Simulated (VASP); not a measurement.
TlF (space group I4/mmm, No. 139): an entry of the Crystallography Open Database, as set up for an electronic-structure calculation.

```yaml
crystal:
  lattice:
    - [3.80400, 0.00000, 0.00000]
    - [0.00000, 3.80400, 0.00000]
    - [0.00000, 0.00000, 6.12000]
  atoms:
    - { symbol: Tl, position: [0.00000, 0.00000, 0.00000] }
    - { symbol: F, position: [0.50000, 0.50000, 0.00000] }
    - { symbol: Tl, position: [0.50000, 0.50000, 0.50000] }
    - { symbol: F, position: [0.00000, 0.00000, 0.50000] }
```

Bonds are taken as F–Tl below 3.4 Å. The graph is simplified in the usual way: terminal and isolated atoms are pruned, two-connected atoms become edges.

What net does this leave?

The result is a uninodal 6-connected, three-periodic net: Tl and F are 6-connected nodes. It is the pcu net, known from NaCl, ReO3 and the B-X framework of perovskite. It is a single net, without interpenetration.

```json
{"node": "Tl and F", "links": "6", "point symbol": "4^12.6^3", "coordination sequence": "6 18 38 66 102 146"}
```

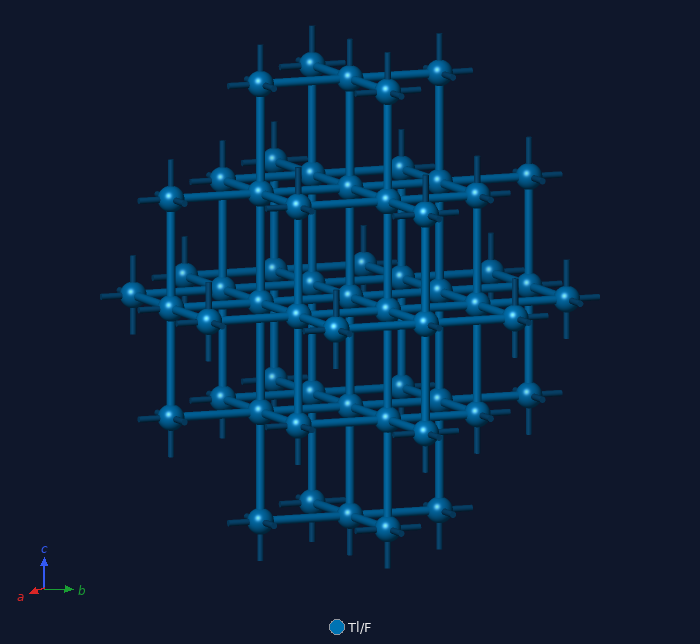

Nodes are coloured by topological kind. Edges to nodes outside the piece are drawn as stubs.

The PBE single point behind this (2 atoms in its input) took 41 s of wall time on one MPI rank of AMD EPYC 9R45 (Zen 5). Command: `mpirun -np 1 vasp_std > vasp.out`. The host was shared, so the time is rough.
